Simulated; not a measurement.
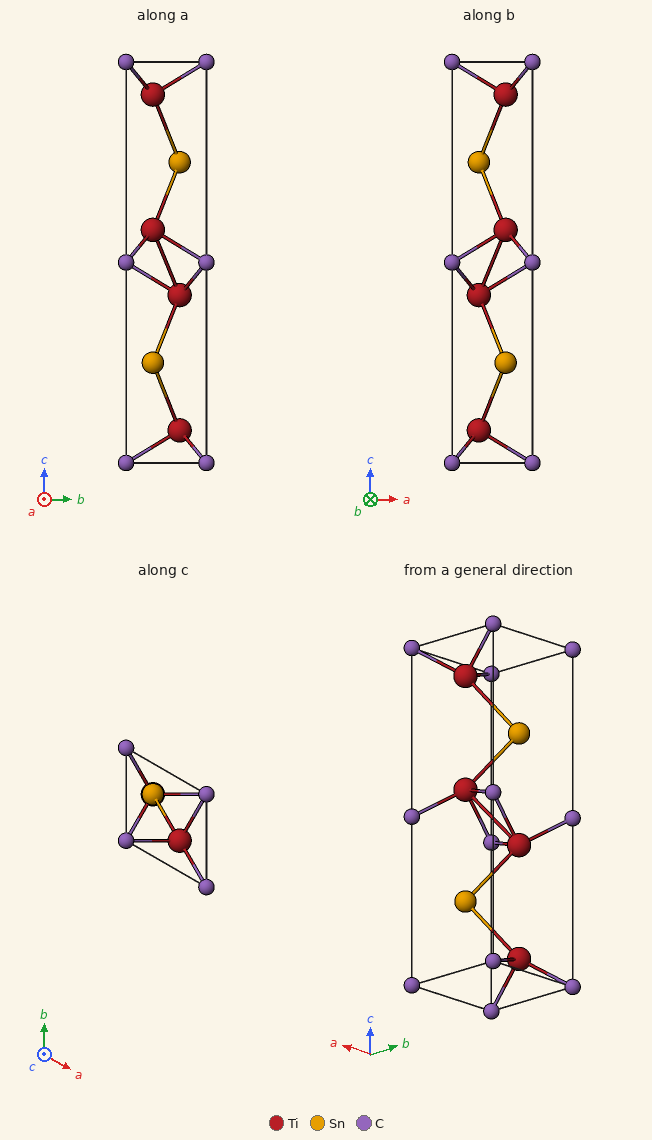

This ball-and-stick model is shown along the a axis, along the b axis, along the c axis and from a general direction. The edges of the conventional unit cell are marked.

Cell parameters: a = 3.170 Å, b = 3.170 Å, c = 13.695 Å, α = 90.00°, β = 90.00°, γ = 120.00°.

Bonding distances used: C–Ti up to 2.70 Å, Sn–Ti up to 3.39 Å, Ti–Ti up to 2.94 Å (cut-off distances).

Question: Work out the formula from the picture.

Answer: Ti$_{2}$SnC. The cell holds 4 Ti, 2 Sn, 2 C, counting shared atoms by their share.

Question: Give the space group.

Answer: P6_3/mmc (No. 194), with Ti on 4f, Sn on 2d and C on 2a.

Question: How do the bonded atoms link up through the crystal?

Answer: The bonds build a three-dimensional framework.

The model was built from a structure listed in the Materials Project. Earlier steps of the study, as a rule a relaxation of our own, may have changed the cell and positions, so they can lie some per cent off the listed ones. A calculation with the program used it as input.

A run of the PBEsol single point behind this (8 atoms in its input) took 7.1 s (wall time) on 2 threads of Intel Xeon Platinum 8259CL (Skylake/Cascade Lake), with a peak memory of 0.53 GiB. The host was shared with other jobs. The program was a development build.
